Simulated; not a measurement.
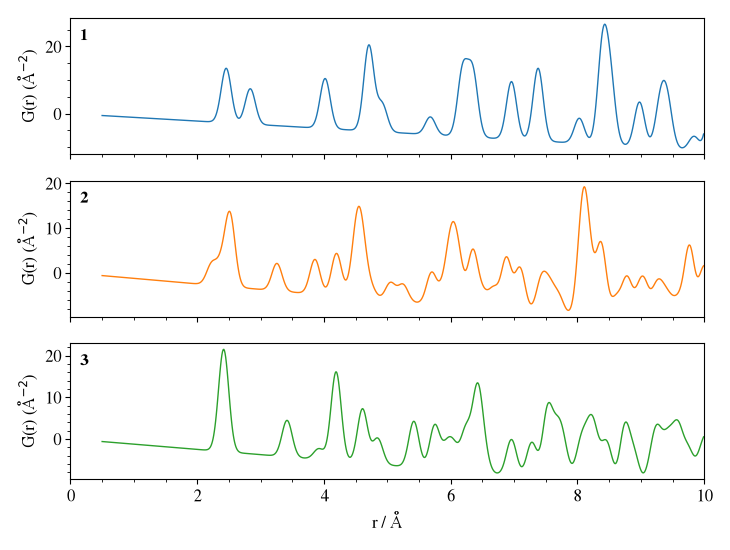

Each curve is a calculated X-ray PDF: distances of the static structure, each pair weighted by the product of the atomic numbers (X-ray weights at Q = 0), broadened by Gaussians with σ = 0.08 Å. There is no Q-range truncation.

Candidate polymorphs:

A. 
Space group Im-3m (No. 229). a = 2.840 Å, b = 2.840 Å, c = 2.840 Å, α = 90.00°, β = 90.00°, γ = 90.00°
```json
{"atom": "Co", "site": "2a", "symmetry": "m-3m", "x": "0.0000", "y": "0.0000", "z": "0.0000"}
```

B. 
```cif
data_structure
_symmetry_space_group_name_H-M 'P6_3/mmc'
_symmetry_Int_Tables_number 194
_cell_length_a 2.4274
_cell_length_b 2.4274
_cell_length_c 3.9230
_cell_angle_alpha 90.000
_cell_angle_beta 90.000
_cell_angle_gamma 120.000
_cell_volume 20.02
loop_
_atom_site_label
_atom_site_type_symbol
_atom_site_symmetry_multiplicity
_atom_site_Wyckoff_symbol
_atom_site_fract_x
_atom_site_fract_y
_atom_site_fract_z
_atom_site_occupancy
Co1 Co 2 c 0.33333 0.66667 0.25000 1
```

C. 
```
Co
1.0
     3.85560    0.00000    0.00000
    -1.92780    3.33905    0.00000
     0.00000    0.00000    2.37671
Co
3
Cartesian
  0.0000 0.0000 0.0000
  0.0000 2.2260 1.1884
  1.9278 1.1130 1.1884
```

Origins: A, the input geometry of an electronic-structure calculation (not necessarily at equilibrium); the starting structure was generated, so it need not be a known form of this composition; B, the geometry relaxed with DFT, LDA (PW92), plane waves (420 eV) with PAW, scalar-relativistic; C, the input geometry of an electronic-structure calculation (not necessarily at equilibrium); the starting structure was generated, so it need not be a known form of this composition.

> Which PDF belongs to which candidate?

curve 1 is A (Co, first clear peaks at 2.46 Å (Co–Co) and 2.84 Å (Co–Co)); curve 2 is C (Co, first clear peaks at 2.51 Å (Co–Co) and 3.26 Å (Co–Co)); curve 3 is B (Co, first clear peaks at 2.42 Å (Co–Co) and 3.42 Å (Co–Co)).

Cost: 3 timed runs behind this needed 6.8 to 58 s of wall time each, on 2 to 4 threads (processor not recorded). The program was a development build.
